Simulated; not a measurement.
Consider FeB.

```yaml
crystal:
  lattice:
    - [3.06967, 0.00000, 0.00000]
    - [0.00000, 8.01396, 0.00000]
    - [0.00000, 0.00000, 3.08644]
  atoms:
    - { symbol: Fe, position: [0.00000, 0.14577, 0.75000] }
    - { symbol: Fe, position: [0.50000, 0.64577, 0.75000] }
    - { symbol: Fe, position: [0.00000, 0.85423, 0.25000] }
    - { symbol: Fe, position: [0.50000, 0.35423, 0.25000] }
    - { symbol: B, position: [0.00000, 0.43339, 0.75000] }
    - { symbol: B, position: [0.50000, 0.93339, 0.75000] }
    - { symbol: B, position: [0.00000, 0.56661, 0.25000] }
    - { symbol: B, position: [0.50000, 0.06661, 0.25000] }
```

Space group Cmcm; a cell that goes back to a database of computed crystals (as listed there, or changed since), not necessarily the ambient phase; not relaxed (largest force 1.4 eV/Å); computed pressure about −39 GPa in this cell; computed without spin polarisation.

Theory: DFT PBE, scalar-relativistic, plane waves, PAW.

> Predict the valence pseudo-density and electron localisation function between the atoms.

Fe–B (2.27 Å): ρ at the midpoint is about 0.41 e/Å³; the ELF peaks at about 0.65 in the valence shell of B, 0.8 Å from its nucleus, and is about 0.30 at the midpoint.

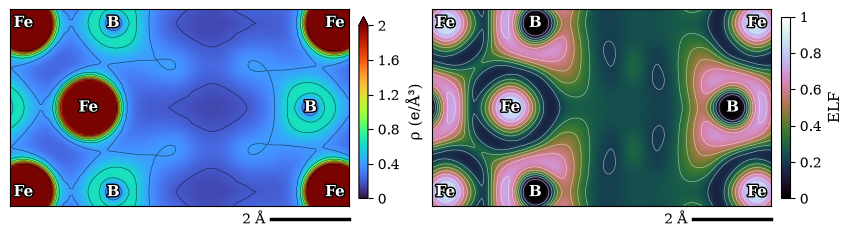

Computed valence pseudo-density and electron localisation function on the (101) plane of the conventional cell, in this order. 

In a PAW calculation such maps are meaningful between the atoms, not at the nuclei.

Run time: the PBE single point behind this (4 atoms in its input) took 35 s of wall time on one thread of Arm Neoverse V1, with a peak memory of 0.62 GiB. Launch command: `dft run input.yaml --threads 1 --pin off --max-ram 2560MiB --backend cpu --events-out ev --progress --plain --runs-dir out`. The host was shared, so the time is rough. The program was a development build.
